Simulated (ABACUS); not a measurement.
# A series of single points on HfTe$_{2}$

System: HfTe$_{2}$ (3 atoms in the cell).
Method: Kohn-Sham DFT of a periodic cell, PBE, PseudoDojo NC SR 0.4.1 PBE standard, no spin polarisation (ABACUS 3.10.1).

The 7 runs differ only in the geometry, by an even scaling of the cell at fixed fractional positions. The structure derives from a Materials Project entry.

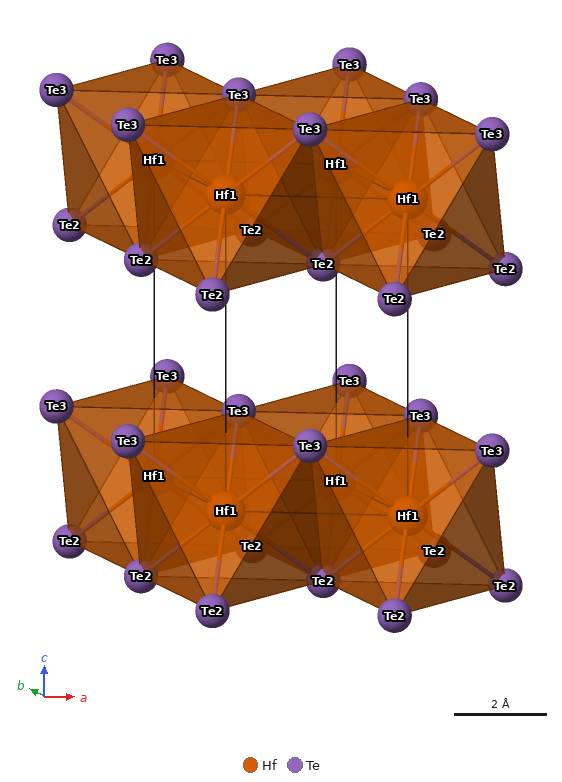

Figure 1. The structure of run 4 (polyhedral view of the cell of the calculation, seen slightly off an axis; polyhedra are completed across the faces of the cell; atoms are numbered from 1 in the order of the input).

## Input of run 4
```
INPUT_PARAMETERS
suffix              HfTe2
calculation         scf
basis_type          pw
pseudo_dir          ./
symmetry            1
dft_functional      pbe
ecutwfc             83
pseudo_rcut         10
nspin               1
nbands              27
ks_solver           dav
smearing_method     fd
smearing_sigma      0.00367493
scf_thr             1e-08
scf_nmax            100
mixing_type         broyden
mixing_beta         0.7
cal_force           1
cal_stress          1
kpar                4
```

## File STRU of run 4
```
ATOMIC_SPECIES
Hf 178.4900 Hf.upf
Te 127.6000 Te.upf

LATTICE_CONSTANT
1.8897261246

LATTICE_VECTORS
3.9924001523 0.0000000000 0.0000000000
-1.9962000762 3.4575199540 0.0000000000
0.0000000000 0.0000000000 7.0323627100

ATOMIC_POSITIONS
Direct

Hf
0.0
1
0.0000000000 0.0000000000 0.0000000000 1 1 1

Te
0.0
2
0.6666666667 0.3333333333 0.7526993500 1 1 1
0.3333333333 0.6666666667 0.2473006500 1 1 1
```

## File KPT of run 4
```
K_POINTS
0
Gamma
8 8 4 0 0 0
```

Command:
```bash
OMP_NUM_THREADS=1 mpirun -np 4 abacus > log
```

Run 3 differs from it as follows:
```diff
-3.9924001523 0.0000000000 0.0000000000
--1.9962000762 3.4575199540 0.0000000000
-0.0000000000 0.0000000000 7.0323627100
+3.9656047130 0.0000000000 0.0000000000
+-1.9828023566 3.4343144229 0.0000000000
+0.0000000000 0.0000000000 6.9851642227
```

## Results, with one run withheld

| run | volume per atom (Å³) | free energy per atom, from the lowest run given (meV) | pressure (GPa) |
| --- | --- | --- | --- |
| 1 | 30.416 | 34.27 | 5.01 |
| 2 | 31.063 | 17.18 | 3.44 |
| 3 | 31.711 | ? | ? |
| 4 | 32.358 | 0.59 | 0.72 |
| 5 | 33.005 | 0.00 | −0.44 |
| 6 | 33.652 | 3.88 | −1.48 |
| 7 | 34.299 | 11.78 | −2.43 |

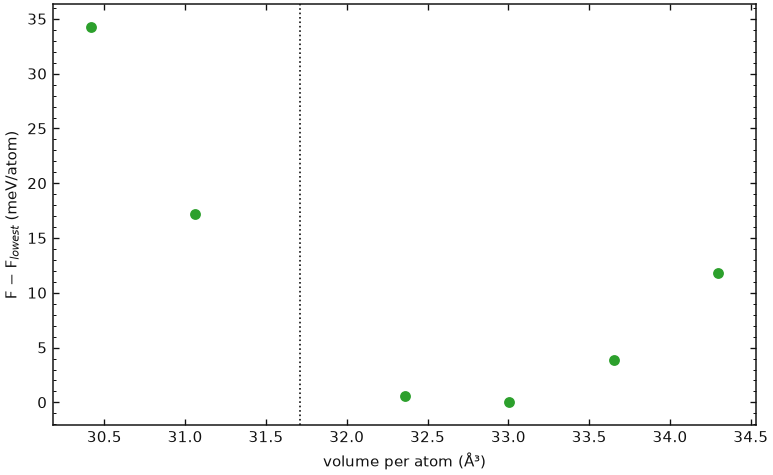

Figure 2. Free energy per atom of the runs given; the dotted line marks run 3.

Fit the runs given and predict run 3.

A cubic polynomial in V^(−2/3) (the Birch–Murnaghan form), fitted to the 6 runs given, misses them by at most 0.01 meV per atom. With x = V^(−2/3) − 0.09836 Å⁻², it reads F = 0.34433 + 1937.4 x + 1.4044e+06 x² + 1.022e+06 x³ (meV per atom). At run 3 it gives 6.14 meV per atom, and the run itself gives 6.14. The slope of the fit gives a pressure −dF/dV of 2.03 GPa there, and the run prints 2.02 GPa. The fit has its minimum at 32.761 Å³ per atom, where V d²F/dV² gives 58.2 GPa. Cell shape and fractional positions are held, so this is the stiffness under even scaling; the relaxed bulk modulus wasn't computed and can be far lower in a crystal of layers, chains or molecules like this one.

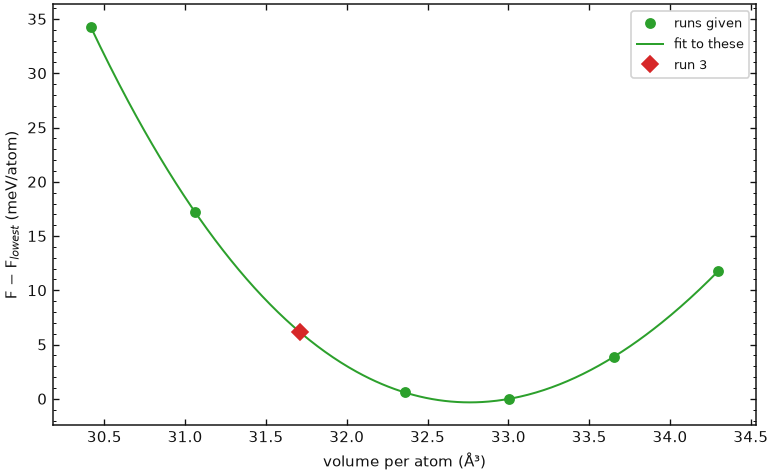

Figure 3. The fit and the withheld run.

## Some lines of the output (run 3)
```
[...]
                             Volume (A^3) = 95.1318
 E_Fermi        0.6941763922         9.4447543516
 E_Fermi        0.6798597991         9.2499671091
 E_Fermi        0.6990106809         9.5105282231
 E_Fermi        0.6933603267         9.4336512101
 E_Fermi        0.6938616127         9.4404715558
 E_Fermi        0.6941072100         9.4438130783
 E_Fermi        0.6940808479         9.4434544042
 E_KS(sigma->0) -532.4428081711      -7244.2560502480
 E_Fermi        0.6940946857         9.4436426772
 final etot is -7244.2589835 eV
 EFERMI = 9.4436426772 eV
 TOTAL-PRESSURE: 20.151779 KBAR
 !FINAL_ETOT_IS -7244.2589834797181538 eV
```

Notes: Spin–orbit coupling is left out, which matters for Hf.

Timing: 7 timed runs behind this (PBE equation of state; inputs of 3 atoms) took 32 to 36 s of wall time each (median 33 s), on 4 MPI ranks of Intel Xeon Platinum 8488C (Sapphire Rapids). The hosts were shared, so the times are rough.
